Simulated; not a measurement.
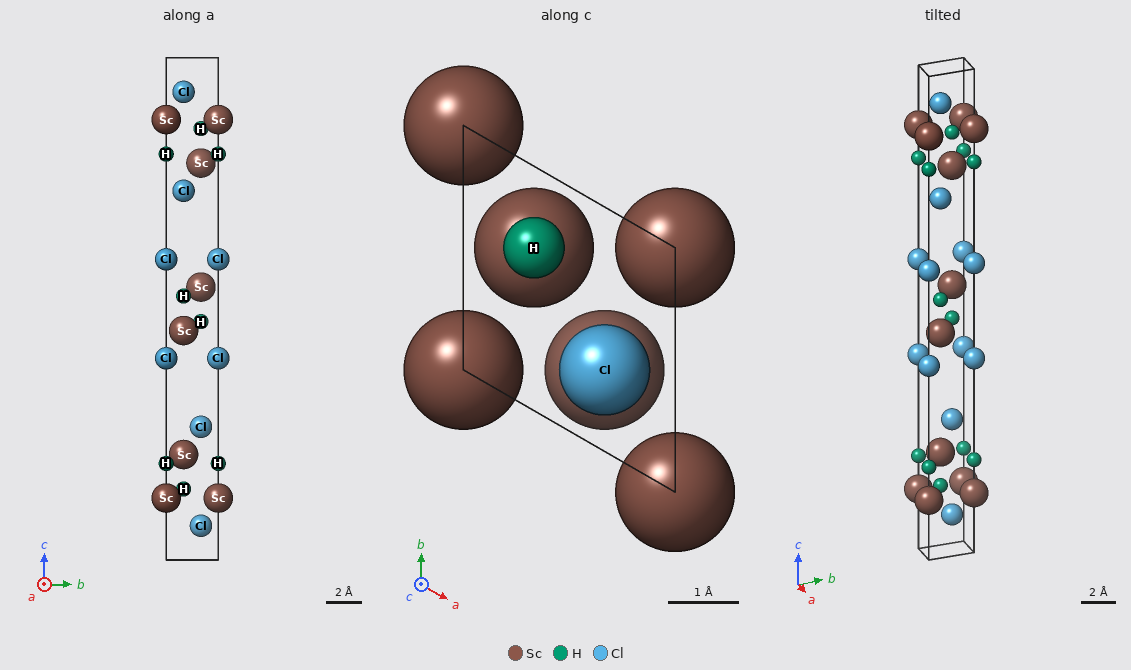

The crystal in a spheres-only representation, seen along the a axis, along the c axis and slightly off an axis. The conventional unit cell is drawn as a box.

Which compound is drawn?

ScHCl. The cell holds 6 Sc, 6 H, 6 Cl, counting shared atoms by their share.

What is the Bravais lattice?

Rhombohedral (trigonal R) lattice; the crystal system is trigonal.

Determine the space group.

R-3m (No. 166), with Sc on 6c, H on 6c and Cl on 6c.

It goes back to a structure listed in the Materials Project. A relaxation with DFT PBE, scalar-relativistic, plane waves, PAW gave the geometry drawn.

Timing: the PBE cell relaxation behind this (6 atoms in its input) took 5.4 min of wall time on one thread of Arm Neoverse V2, with a peak memory of 0.64 GiB. The host was shared with other jobs. The program was a development build.
